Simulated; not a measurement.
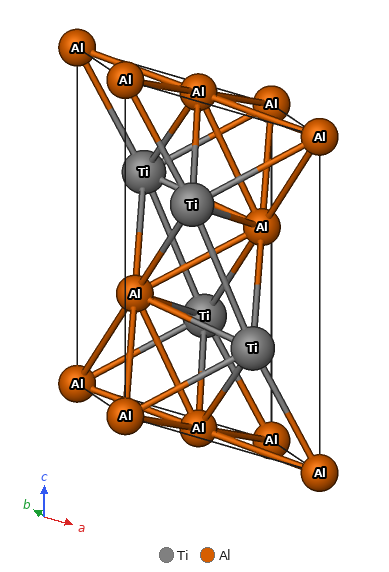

We look at a ball-and-stick model of the crystal slightly off an axis. One cell (the run's own, in a reduced setting) is outlined, and atoms on its boundary appear in each equivalent place.

```xyz
6
Lattice="3.9007 0.0000 0.0000 0.0000 0.0000 -3.9724 -1.9503 6.0263 0.0000" Properties=species:S:1:pos:R:3 pbc="T T T"
Ti    0.0000    4.1434   -3.9724
Ti    1.9503    1.8828    0.0000
Al    0.0000    0.0000   -3.9724
Al    0.0000    2.0839   -1.9862
Al    1.9503    3.9423   -1.9862
Al    1.9503    0.0000   -1.9862
```

Results below were computed with DFT PBEsol, scalar-relativistic, plane waves, PAW; the settings were a plane-wave cutoff of 420 eV, k-points about 0.17 Å⁻¹ apart, Gaussian smearing of 0.1 eV, no spin polarisation.

> What charge does Bader's analysis assign to each element?

Ti +0.69 e; Al -0.37 to -0.31 e.

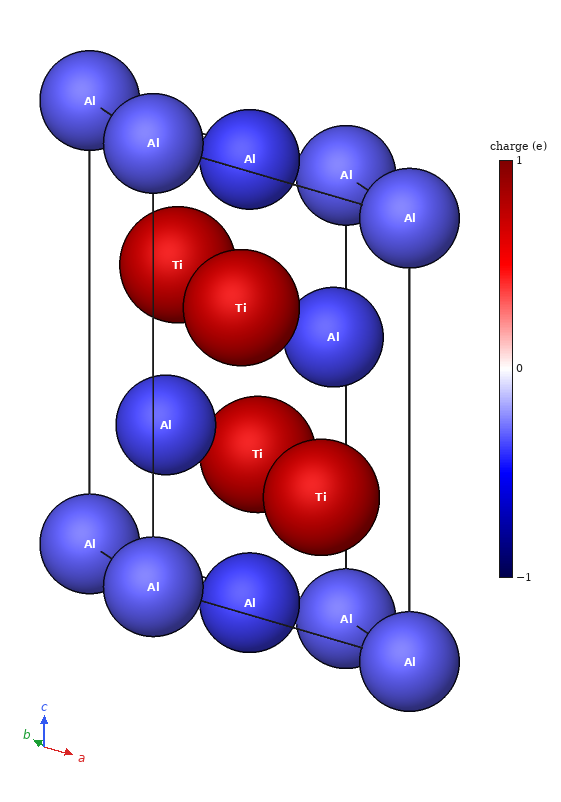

The atoms coloured by those charges.

The model was built from a structure as deposited in the Crystallography Open Database. Earlier steps of the study may have refined or changed the cell and positions. It was run through an electronic-structure code as a DFT input.

Cost: a run of the PBEsol single point behind this (6 atoms in its input) needed 2.5 min of wall time on one thread of AMD EPYC 7R43 (Zen 3), with a peak memory of 1.1 GiB. Launch command: `dft run input.yaml --threads 1 --pin off --max-ram 2560MiB --backend cpu --events-out ev --progress --plain --runs-dir out`. The host was shared, so the time is rough. The program was a development build.
